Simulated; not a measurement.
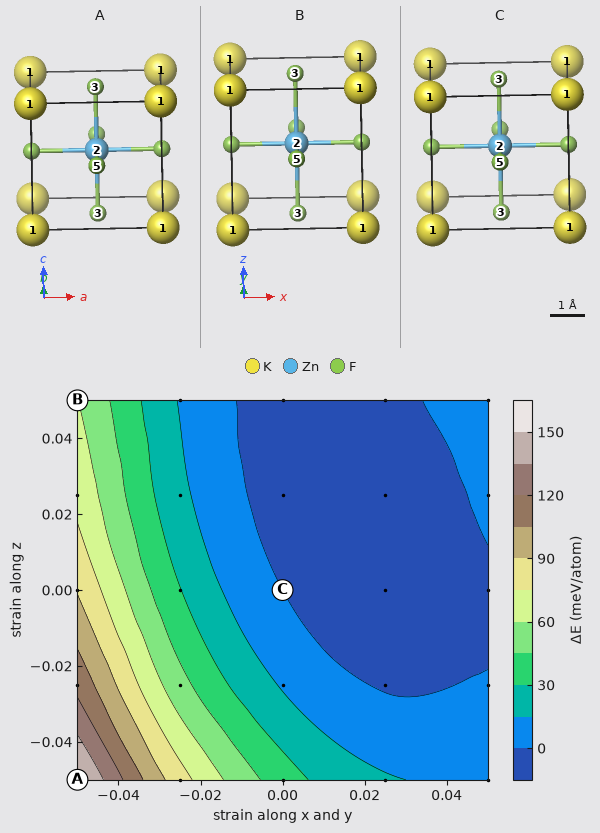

Solid KZnF$_{3}$ (Pm-3m): the cell is strained equally along x and y and separately along z, with the atoms kept at their fractional coordinates. x, y and z are the Cartesian axes of the input. The map is interpolated between the computed points (dots). The lettered frames are marked on it. A ball-and-stick model of the cell of the calculation, seen along the b axis, with a slight tilt.

Theory: DFT PBE, scalar-relativistic, plane waves, PAW. (plane-wave cutoff 420 eV; k-point mesh 6 × 6 × 6; occupations gaussian; smearing width 0.05 eV; no spin polarisation). Energies (free energies at the smearing named) are counted from the cell as listed in its source, which wasn't relaxed.

> Where is the lowest point of the map, and what else does it tell?

In pairs of (strain along x and y; strain along z): the lowest computed point lies at (0.025, 0.025) (−9.6 meV/atom), the highest at (−0.050, −0.050) (154.4 meV/atom). The valley is tilted: raising the in-plane strain is made harder by raising the strain along z. Over the ranges scanned the energy rises more along the first axis, the in-plane strain. The pressure runs from −5.1 GPa at (0.050, 0.050) to 24.1 GPa at (−0.050, −0.050). The frames lie at A (−0.050, −0.050): 154.4 meV/atom, B (−0.050, 0.050): 60.3 meV/atom, C (0.000, 0.000): 0.0 meV/atom.

The computed points:

Rows: strain along x and y; columns: strain along z; values in meV/atom.

```csv
,−0.050,−0.025,0.000,0.025,0.050
−0.050,154.4,115.9,89.0,71.0,60.3
−0.025,81.3,50.6,30.5,18.9,14.0
0.000,37.4,13.7,0.0,−5.9,−5.6
0.025,16.4,−1.1,−9.1,−9.6,−4.6
0.050,13.2,1.4,−1.5,2.7,12.1
```

Time and hardware: 25 of the runs behind this (PBE single point; inputs of 5 atoms) took 2.1 to 6.1 s of wall time each (median 4.4 s), on one thread of Arm Neoverse V1. Launch command: `dft run input.yaml --threads 1 --pin off --max-ram 2560MiB --backend cpu --events-out ev --progress --plain --runs-dir out`. The hosts were shared, and the program was a development build.
